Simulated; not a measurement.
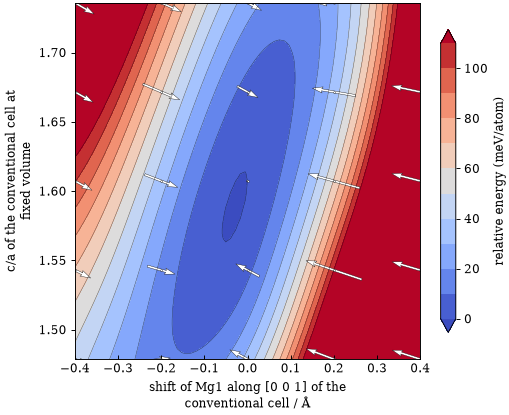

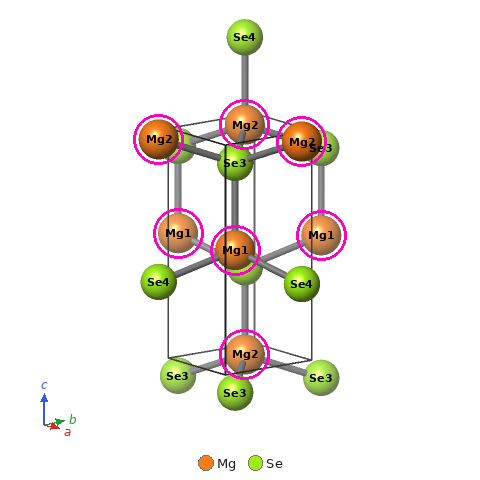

Energy landscape of MgSe (P6_3mc, No. 186; 4 atoms in the cell). 
- The energy is mapped over a free internal coordinate and the cell.
- The first coordinate is: shift of Mg1 along [0 0 1] of the conventional cell, Cartesian (0 0 1), its symmetry partners moved as symmetry demands (measured in the relaxed cell); the second: c/a of the conventional cell at fixed volume.
- Nothing is relaxed (all other coordinates fixed).
- The scan uses a 5 × 5 grid.
- Points are written as (first, second).
- Energies are in meV/atom, from the lowest grid point.
- These are results of DFT PBEsol, scalar-relativistic, plane waves, PAW, not measurements. Settings: cutoff 520 eV, k-mesh 6×6×4 in the order of the run's cell vectors, gaussian smearing 0.05 eV, no spin polarisation.

The picture shows filled contours, dots at the grid points, arrows along the force (downhill), their lengths compressed, one colour for all values above the top of the scale. Between grid points the surface is interpolated. The second picture is the structure at the lowest point

Where are the wells?

The lowest grid point is at (0.0 Å, 1.607). It is the only kind of minimum in the scanned range. The highest grid point, (0.4 Å, 1.479), lies 613 meV/atom above the lowest. The gap on the k-mesh is 2.5 eV at the lowest point and runs from 1.8 to 2.6 eV over the map.

The input of one point:

```yaml
crystal:
  lattice:
    - [4.220065499, 0.0, 0.0]
    - [-2.1100327495, 3.6546839278, 0.0]
    - [0.0, 0.0, 6.7830314431]
  atoms:
    - { symbol: Mg, position: [0.6666666667, 0.3333333333, 0.4976091888] }
    - { symbol: Mg, position: [0.3333333333, 0.6666666667, 0.9976091888] }
    - { symbol: Se, position: [0.6666666667, 0.3333333333, 0.8773908112] }
    - { symbol: Se, position: [0.3333333333, 0.6666666667, 0.3773908112] }
basis:
  ecutwfc: 520.0
kpoints:
  mp_grid: { grid: [6, 6, 4] }
hamiltonian:
  xc: pbesol
scf:
  occupations: { method: gaussian, width: 0.05 }
output:
  forces: true
  stress: true
  eigenvalues: true
  write_density: true
  write_potential: true
  elf: true
  volumetric_format: npy
```

The whole map (25 points run) took 3.4 min on 1 thread of Arm Neoverse V1, on a shared host.
